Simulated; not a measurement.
Run report: TiCo, geometry relaxation (part 1 of 2)

- system: TiCo (2 atoms in the cell)
- method: DFT r2SCAN, scalar-relativistic, plane waves, PAW, spin-polarised

The structure derives from a Materials Project entry. Figures and captions count atoms from 1; the log counts them from 0 in places.

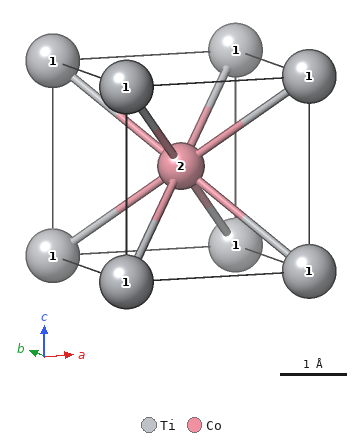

**Figure 1.** The input geometry (ball-and-stick view of the cell of the calculation, seen slightly off an axis; atoms are numbered from 1 in the order of the input). Near neighbours in the crystal (not all of them lie inside the picture): Ti has 8 Co at 2.59 Å; Co has 8 Ti at 2.59 Å.

Summary

```csv
quantity,value
outcome,converged
space group (tolerance 0.01 Å),Pm-3m (221)
electrons treated,29
free energy,−7636.7636 eV
Fermi energy,16.542 eV
gap on the k-point mesh,none (metallic)
net moment of the cell,0.89 μB
integrated absolute moment,1.94 μB
pressure,0.02 GPa
final volume,26.69 Å³
largest force (length of the vector) at the end,under 0.001 eV/Å
final cell,"a = 2.989 Å, b = 2.989 Å, c = 2.989 Å, α = 90.00°, β = 90.00°, γ = 90.00°"
hardware,"1 thread of Intel Xeon (Granite Rapids), 32 GiB of memory available, shared host"
wall time,40 s
peak memory,0.57 GiB
```

Notes

The electronic state found may not be the lowest one.

Input file
```yaml
crystal:
  lattice:
    - [2.98611099, 0.0, 0.0]
    - [0.0, 2.98611099, 0.0]
    - [0.0, 0.0, 2.98611099]
  atoms:
    - { symbol: Ti, position: [0.0, 0.0, 0.0], spin: -0.27 }
    - { symbol: Co, position: [0.5, 0.5, 0.5], spin: 1.54 }
basis:
  ecutwfc: 500
kpoints:
  mp_grid: { grid: [14, 14, 14] }
hamiltonian:
  xc: r2scan
scf:
  occupations: { method: gaussian, width: 0.1 }
output:
  forces: true
  stress: true
  eigenvalues: true
  populations: true
  write_density: true
  write_potential: true
  elf: true
  volumetric_format: npy
magnetization:
  spin_polarized: true
relax:
  adjacent_minimum: "off"
  f_tol: 0.005
  max_steps: 80
  cell: { stress_tol: 0.05 }
```

Run as:
```bash
dft run input.yaml --threads 1 --pin off --max-ram 2560MiB --backend cpu --events-out ev --progress --plain --runs-dir out
```

The program's output
```
Engine: dft, x86_64-unknown-linux-gnu
Pseudopotentials: kind: paw
Pseudopotential: Ti, paw, valence charge 12, recommended cutoff 500 eV (meta_gga), Ti.paw
Pseudopotential: Co, paw, valence charge 17, recommended cutoff 500 eV (meta_gga), Co.paw
Functional definition: r2SCAN
  parameter k0 = 0.174
  parameter k1 = 0.065
  parameter a1 = 4.9479
  exchange = r2scan_x(k0 = k0, k1 = k1, a1 = a1)
  correlation = r2scan_c
Crystal: 2 atoms, lattice volume = 26.627 Å³
Basis set: ecut = 500 eV, 691 PW (Γ), exchange–correlation on 96×96×96 points (64 copies of the dense FFT grid, shifted against one another)
Bands: 20, of which v1, the nominal top of the filled ones, is band 15 counted from 1 (14 counted from 0)
Symmetry: 48 space group operations
Space group: Pm-3m (ITA 221), of the structure as read, at distance tolerance 3.0e-5 Å
Magnetic group: BNS 221.92 (UNI 1594), of the structure as read, at distance tolerance 3.0e-5 Å
k-points: 120 of 2744
Non-local potential: Ti, projectors of the file, l = 0: 3, l = 1: 2, l = 2: 3, l = 3: 1
Non-local potential: Co, projectors of the file, l = 0: 3, l = 1: 2, l = 2: 3, l = 3: 1
PAW form: soft (Blöchl's): semilocal exchange-correlation on the pseudo side does not see the compensation charge
PAW frozen core: Ti, regenerated for the run's functional (the file was generated under x = pbe(κ = 0.804, μ = 0.2195149727645171), c = pbe(β = 0.06672455060314922))
PAW frozen core: Co, regenerated for the run's functional (the file was generated under x = pbe(κ = 0.804, μ = 0.2195149727645171), c = pbe(β = 0.06672455060314922))
PAW one-centre angular grid: Ti, 590 points (default); XC on 160 Gauss nodes
PAW one-centre angular grid: Co, 590 points (default); XC on 160 Gauss nodes
Initial density: superposition of atomic densities (chi_scale 0.1, normalization cell)
Starting moments: Σ|m| = 1.81 μB on 2 of 2 sites
Initial wavefunctions: pseudopotential atomic-orbital guess
Functional: x = r2scan, c = r2scan; τ floored in thin density (d = 2e-4 eV/Å³)
SCF iter   1: F=—  HF=-7636.404060 eV  |F-HF|=—  |Δ(HF+E_count)|=         —  Δρ=5.60e-2 (↑3.88e-2 ↓5.60e-2)  dr2=1.80e0  dr2_τ=1.35e-2  dr2_m=7.19e-2  M=0.993 μB ∫|m|=1.826 μB  β_m=1.00  ethr=3.10e-3  ⟨swp⟩=3.9  Hψ=17914  notcnv=0
Mixer restart at iter 1: flushing history
preconditioner: auto → none  [metal: Δε(μ)=0.036 eV  Ē_g=5.717 eV  σ=0.100 eV  W_gap=0.20  n_scr=6 (ndim 8)  ℏωp=25.9 eV  f_vac=0.000  D(μ)=0.58/eV (n_scr^D=0)  sad-step TF]
SCF iter   2: F=—  HF=-7636.145872 eV  |F-HF|=—  |Δ(HF+E_count)|=   2.58e-1  Δρ=3.00e-2 (↑2.73e-2 ↓3.00e-2)  dr2=9.86e-1  dr2_τ=5.35e-3  dr2_m=7.11e-3  M=0.953 μB ∫|m|=1.898 μB  β_m=1.00  ethr=3.10e-3  ⟨swp⟩=3.0  Hψ=11164  notcnv=0  defer=184  κ⁻¹=1.0e0(r=1)
SCF iter   3: F=—  HF=-7636.370750 eV  |F-HF|=—  |Δ(HF+E_count)|=   2.25e-1  Δρ=1.50e-2 (↑1.42e-2 ↓1.50e-2)  dr2=1.12e-1  dr2_τ=2.77e-3  dr2_m=2.40e-4  M=0.931 μB ∫|m|=1.945 μB  β_m=1.00  ethr=3.10e-3  ⟨swp⟩=2.5  Hψ=7675  notcnv=0  defer=184  κ⁻¹=7.2e-1(r=2)
SCF iter   4: F=—  HF=-7636.552276 eV  |F-HF|=—  |Δ(HF+E_count)|=         —  Δρ=7.64e-3 (↑7.34e-3 ↓7.64e-3)  dr2=1.86e-2  dr2_τ=5.03e-4  dr2_m=2.40e-4  M=0.905 μB ∫|m|=1.972 μB  β_m=1.00  ethr=3.87e-4  ⟨swp⟩=2.7  Hψ=9308  notcnv=0  defer=187
Mixer restart at iter 4: flushing history
SCF iter   5: F=—  HF=-7636.648953 eV  |F-HF|=—  |Δ(HF+E_count)|=   9.67e-2  Δρ=5.24e-3 (↑4.85e-3 ↓5.24e-3)  dr2=7.19e-3  dr2_τ=2.82e-4  dr2_m=9.68e-5  M=0.900 μB ∫|m|=1.967 μB  β_m=1.00  ethr=6.42e-5  ⟨swp⟩=2.1  Hψ=7217  notcnv=0  defer=187  κ⁻¹=1.0e0(r=1)
SCF iter   6: F=—  HF=-7636.739745 eV  |F-HF|=—  |Δ(HF+E_count)|=   9.08e-2  Δρ=3.22e-3 (↑2.67e-3 ↓3.22e-3)  dr2=4.97e-3  dr2_τ=3.09e-5  dr2_m=5.40e-5  M=0.894 μB ∫|m|=1.954 μB  β_m=1.00  ethr=2.48e-5  ⟨swp⟩=2.0  Hψ=9403  notcnv=0  defer=187  κ⁻¹=6.4e-1(r=2)
SCF iter   7: F=—  HF=-7636.757804 eV  |F-HF|=—  |Δ(HF+E_count)|=   1.81e-2  Δρ=1.77e-3 (↑1.49e-3 ↓1.77e-3)  dr2=1.72e-3  dr2_τ=1.04e-5  dr2_m=2.74e-5  M=0.892 μB ∫|m|=1.949 μB  β_m=1.00  ethr=1.71e-5  ⟨swp⟩=2.0  Hψ=7277  notcnv=0  defer=187  κ⁻¹=1.1e-2(r=3)
SCF iter   8: F=—  HF=-7636.762467 eV  |F-HF|=—  |Δ(HF+E_count)|=   4.66e-3  Δρ=8.07e-4 (↑5.56e-4 ↓8.07e-4)  dr2=3.02e-4  dr2_τ=2.67e-6  dr2_m=1.00e-5  M=0.893 μB ∫|m|=1.942 μB  β_m=1.00  ethr=5.92e-6  ⟨swp⟩=2.0  Hψ=6246  notcnv=0  defer=187  κ⁻¹=4.1e-3(r=4)
SCF iter   9: F=—  HF=-7636.763504 eV  |F-HF|=—  |Δ(HF+E_count)|=   1.04e-3  Δρ=9.83e-5 (↑9.83e-5 ↓9.46e-5)  dr2=2.45e-6  dr2_τ=1.82e-7  dr2_m=6.09e-7  M=0.893 μB ∫|m|=1.937 μB  β_m=1.00  ethr=1.04e-6  ⟨swp⟩=2.0  Hψ=8378  notcnv=0  defer=186  κ⁻¹=1.6e-3(r=5)
SCF iter  10: F=—  HF=-7636.763531 eV  |F-HF|=—  |Δ(HF+E_count)|=   2.67e-5  Δρ=4.88e-5 (↑4.88e-5 ↓4.03e-5)  dr2=2.74e-7  dr2_τ=2.56e-8  dr2_m=1.62e-7  M=0.892 μB ∫|m|=1.937 μB  β_m=1.00  ethr=8.46e-9  ⟨swp⟩=2.0  Hψ=8409  notcnv=0  defer=186  κ⁻¹=4.3e-5(r=6)
SCF iter  11: F=—  HF=-7636.763538 eV  |F-HF|=—  |Δ(HF+E_count)|=   7.49e-6  Δρ=3.14e-5 (↑3.14e-5 ↓1.77e-5)  dr2=1.64e-7  dr2_τ=5.17e-9  dr2_m=3.20e-8  M=0.892 μB ∫|m|=1.936 μB  β_m=1.00  ethr=9.46e-10  ⟨swp⟩=2.1  Hψ=8349  notcnv=0  defer=186  κ⁻¹=7.8e-6(r=7)
SCF iter  12: F=—  HF=-7636.763539 eV  |F-HF|=—  |Δ(HF+E_count)|=   1.00e-6  Δρ=1.05e-5 (↑1.05e-5 ↓7.57e-6)  dr2=8.96e-9  dr2_τ=5.56e-10  dr2_m=1.37e-8  M=0.892 μB ∫|m|=1.936 μB  β_m=1.00  ethr=5.64e-10  ⟨swp⟩=2.0  Hψ=8301  notcnv=0  defer=186  κ⁻¹=1.2e-6(r=8)
SCF iter  13: F=—  HF=-7636.763539 eV  |F-HF|=—  |Δ(HF+E_count)|=   1.20e-7  Δρ=5.71e-6 (↑3.31e-6 ↓5.71e-6)  dr2=1.35e-8  dr2_τ=1.29e-10  dr2_m=7.09e-10  M=0.892 μB ∫|m|=1.936 μB  β_m=1.00  ethr=3.09e-11  ⟨swp⟩=8.7  Hψ=28946  notcnv=0  κ⁻¹=1.1e-7(r=8)
SCF iter  14: F=-7636.763539 eV  HF=-7636.763539 eV  |F-HF|=4.19e-9  |Δ(HF+E_count)|=   6.49e-8  Δρ=1.64e-6 (↑1.31e-6 ↓1.64e-6)  dr2=9.02e-10  dr2_τ=5.44e-11  dr2_m=2.08e-10  M=0.892 μB ∫|m|=1.936 μB  ethr=3.09e-11  ⟨swp⟩=6.9  Hψ=23571  notcnv=0
SCF 1 converged in 14 iterations: F = -7636.763539 eV  dr2 = 9.02e-10
  greatest PAW one-centre occupation: 1.003 electrons in one spin orbital (limit 2), on the Co atom at site 1 (counted from 0), in its partial waves of l = 1
relax step   1: F+E_penalty+E_count = -7636.76353948 eV  Δ(F+E_penalty+E_count) = +0.000e0 eV  max|allowed force component| = 1.578e-28 eV/Å  Δτ_max = 0.0000 Å  P = +0.419 GPa  Ω = 26.627 Å³  (14 SCF iters, dr2 threshold 1.00e-7 eV, accepted)
Crystal: 2 atoms, lattice volume = 26.691 Å³
Initial density: handed on by an earlier stage of this run
Starting moments: Σ|m| = 1.81 μB on 2 of 2 sites; this step starts from the density that it was given
Initial wavefunctions: those handed on with the density
iter 1 solved again at ethr=1.55e-7 eV; its pass at ethr=3.10e-3 eV (dr2=4.50e-5 eV) is discarded
SCF iter   1: F=—  HF=-7636.763369 eV  |F-HF|=—  |Δ(HF+E_count)|=         —  Δρ=5.41e-4 (↑5.41e-4 ↓2.36e-4)  dr2=7.43e-5  dr2_τ=5.88e-5  dr2_m=1.75e-5  M=0.892 μB ∫|m|=1.941 μB  β_m=1.00  ethr=1.55e-7  ⟨swp⟩=2.0  Hψ=23522  notcnv=0
preconditioner: auto → none  [metal: Δε(μ)=0.024 eV  Ē_g=5.234 eV  σ=0.100 eV  W_gap=0.13  n_scr=0 (ndim 8)  ℏωp=25.9 eV  f_vac=0.000  D(μ)=0.81/eV (n_scr^D=6)]
SCF iter   2: F=—  HF=-7636.763539 eV  |F-HF|=—  |Δ(HF+E_count)|=   1.70e-4  Δρ=1.52e-4 (↑1.52e-4 ↓1.23e-4)  dr2=1.01e-5  dr2_τ=2.87e-7  dr2_m=1.68e-7  M=0.892 μB ∫|m|=1.941 μB  β_m=1.00  ethr=1.55e-7  ⟨swp⟩=2.0  Hψ=8319  notcnv=0  κ⁻¹=1.0e0(r=1)
SCF iter   3: F=—  HF=-7636.763552 eV  |F-HF|=—  |Δ(HF+E_count)|=   1.30e-5  Δρ=6.40e-5 (↑4.52e-5 ↓6.40e-5)  dr2=6.80e-7  dr2_τ=6.77e-8  dr2_m=3.04e-7  M=0.892 μB ∫|m|=1.942 μB  β_m=1.00  ethr=3.47e-8  ⟨swp⟩=2.0  Hψ=6344  notcnv=0  κ⁻¹=2.2e-2(r=2)
SCF iter   4: F=—  HF=-7636.763563 eV  |F-HF|=—  |Δ(HF+E_count)|=   1.04e-5  Δρ=4.39e-5 (↑3.07e-5 ↓4.39e-5)  dr2=3.52e-7  dr2_τ=1.96e-8  dr2_m=1.35e-7  M=0.892 μB ∫|m|=1.943 μB  β_m=1.00  ethr=2.35e-9  ⟨swp⟩=2.0  Hψ=7110  notcnv=0  κ⁻¹=9.3e-4(r=3)
SCF iter   5: F=—  HF=-7636.763573 eV  |F-HF|=—  |Δ(HF+E_count)|=   1.07e-5  Δρ=3.15e-5 (↑1.78e-5 ↓3.15e-5)  dr2=3.11e-7  dr2_τ=5.17e-9  dr2_m=4.52e-8  M=0.892 μB ∫|m|=1.943 μB  β_m=1.00  ethr=1.21e-9  ⟨swp⟩=2.0  Hψ=7977  notcnv=0  κ⁻¹=7.2e-5(r=4)
SCF iter   6: F=—  HF=-7636.763581 eV  |F-HF|=—  |Δ(HF+E_count)|=   7.11e-6  Δρ=1.99e-5 (↑1.04e-5 ↓1.99e-5)  dr2=1.25e-7  dr2_τ=8.49e-10  dr2_m=2.22e-8  M=0.892 μB ∫|m|=1.944 μB  β_m=1.00  ethr=1.07e-9  ⟨swp⟩=2.0  Hψ=8177  notcnv=0  κ⁻¹=3.5e-5(r=5)
SCF iter   7: F=—  HF=-7636.763584 eV  |F-HF|=—  |Δ(HF+E_count)|=   3.40e-6  Δρ=1.05e-5 (↑6.36e-6 ↓1.05e-5)  dr2=1.98e-8  dr2_τ=3.30e-10  dr2_m=1.15e-8  M=0.892 μB ∫|m|=1.944 μB  β_m=1.00  ethr=4.29e-10  ⟨swp⟩=2.0  Hψ=8178  notcnv=0  κ⁻¹=8.8e-6(r=6)
SCF iter   8: F=—  HF=-7636.763585 eV  |F-HF|=—  |Δ(HF+E_count)|=   9.31e-7  Δρ=3.73e-6 (↑3.73e-6 ↓2.10e-6)  dr2=2.63e-9  dr2_τ=9.18e-11  dr2_m=5.81e-10  M=0.892 μB ∫|m|=1.945 μB  β_m=1.00  ethr=6.83e-11  ⟨swp⟩=2.7  Hψ=8869  notcnv=0  κ⁻¹=5.7e-7(r=7)
SCF iter   9: F=—  HF=-7636.763585 eV  |F-HF|=—  |Δ(HF+E_count)|=   2.48e-8  Δρ=1.51e-6 (↑1.51e-6 ↓1.39e-6)  dr2=1.39e-9  dr2_τ=3.48e-11  dr2_m=1.52e-11  M=0.892 μB ∫|m|=1.945 μB  β_m=1.00  ethr=9.06e-12  ⟨swp⟩=2.0  Hψ=7699  notcnv=0  κ⁻¹=2.8e-7(r=8)
SCF iter  10: F=—  HF=-7636.763585 eV  |F-HF|=—  |Δ(HF+E_count)|=   5.17e-8  Δρ=7.17e-7 (↑7.17e-7 ↓6.25e-7)  dr2=5.42e-10  dr2_τ=5.40e-12  dr2_m=1.98e-11  M=0.892 μB ∫|m|=1.945 μB  β_m=1.00  ethr=4.78e-12  ⟨swp⟩=2.0  Hψ=8214  notcnv=0  κ⁻¹=2.7e-6(r=8)
SCF iter  11: F=-7636.763585 eV  HF=-7636.763585 eV  |F-HF|=3.45e-8  |Δ(HF+E_count)|=   1.27e-8  Δρ=7.68e-6 (↑4.45e-6 ↓7.68e-6)  dr2=4.07e-8  dr2_τ=1.45e-10  dr2_m=6.63e-10  M=0.892 μB ∫|m|=1.945 μB  ethr=1.87e-12  ⟨swp⟩=4.6  Hψ=24267  notcnv=0
SCF 2 converged in 11 iterations: F = -7636.763585 eV  dr2 = 4.07e-8
relax step   2: F+E_penalty+E_count = -7636.76358490 eV  Δ(F+E_penalty+E_count) = -4.543e-5 eV  max|allowed force component| = 3.261e-29 eV/Å  Δτ_max = 0.0000 Å  P = +0.022 GPa  Ω = 26.691 Å³  energy of the carried Pulay correction = -4.333e-5 eV  (11 SCF iters, dr2 threshold 2.00e-7 eV, accepted)
Initial wavefunctions: pseudopotential atomic-orbital guess (no wavefunctions were taken with the density)
iter 1 solved again at ethr=3.54e-9 eV; its pass at ethr=3.10e-3 eV (dr2=1.03e-6 eV) is discarded
```
